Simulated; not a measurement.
System: WS₂, space group R3m, 3 atoms in the primitive cell. The cell is scaled at fixed shape and fractional positions. At 17.74 Å³/atom, a = 3.158 Å, c = 18.490 Å (hexagonal axes). r2SCAN, built-in PAW, no spin polarisation, no spin-orbit coupling, 10×10×10 k mesh, 500 eV cutoff, Fermi-Dirac smearing of 0.05 eV.

At 2.6 GPa the lowest conduction levels at the points plotted lie 2.33 eV (Γ), 2.37 eV (F), 2.42 eV (L) and 1.17 eV (the mesh minimum) above the valence top at Z.

> How does each level move from −6.6 GPa to 15.1 GPa?

Γ rises by 0.14 eV, F rises by 0.28 eV, L rises by 0.29 eV and the mesh minimum falls by 0.11 eV. Straight lines through the points have slopes of +7 at Γ, +13 at F, +13 at L and −5 at the mesh minimum (meV per GPa).

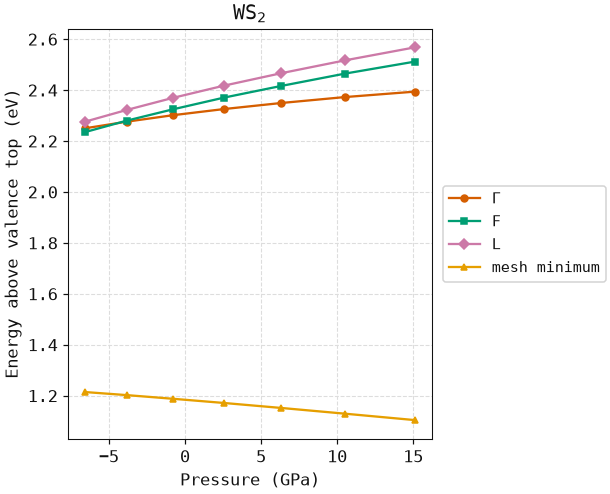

Lowest conduction level at each named k point, counted from the valence-band top at Z, and the lowest one over the whole k mesh (the mesh minimum, which lies off these points). In reduced coordinates of the cell that was run, F is (0.5, 0.5, 0), L is (0.5, 0, 0) and Z is (0.5, 0.5, 0.5).

| pressure | Γ (eV) | F (eV) | L (eV) | mesh minimum (eV) | volume (Å³/atom) |
| --- | --- | --- | --- | --- | --- |
| −6.6 GPa | 2.25 | 2.23 | 2.28 | 1.21 | 18.81 |
| −3.8 GPa | 2.28 | 2.28 | 2.32 | 1.20 | 18.45 |
| −0.8 GPa | 2.30 | 2.32 | 2.37 | 1.19 | 18.10 |
| 2.6 GPa | 2.33 | 2.37 | 2.42 | 1.17 | 17.74 |
| 6.3 GPa | 2.35 | 2.42 | 2.47 | 1.15 | 17.39 |
| 10.5 GPa | 2.37 | 2.46 | 2.52 | 1.13 | 17.03 |
| 15.1 GPa | 2.39 | 2.51 | 2.57 | 1.10 | 16.68 |

Spin-orbit coupling is left out, which matters for W. The PAW data sets were made with another functional. LDA, GGA and most meta-GGA functionals understate gaps.

Time and hardware: 7 timed runs behind this (r2SCAN single point; inputs of 3 atoms) took 16 to 25 s of wall time each (median 17 s), on one thread of Intel Xeon at 2.3 GHz. Launch command: `dft run input.yaml --threads 1 --pin off --max-ram 3584MiB --backend cpu --events-out ev --progress --plain --runs-dir out`. The hosts were shared, so the times are rough. The program was a development build.
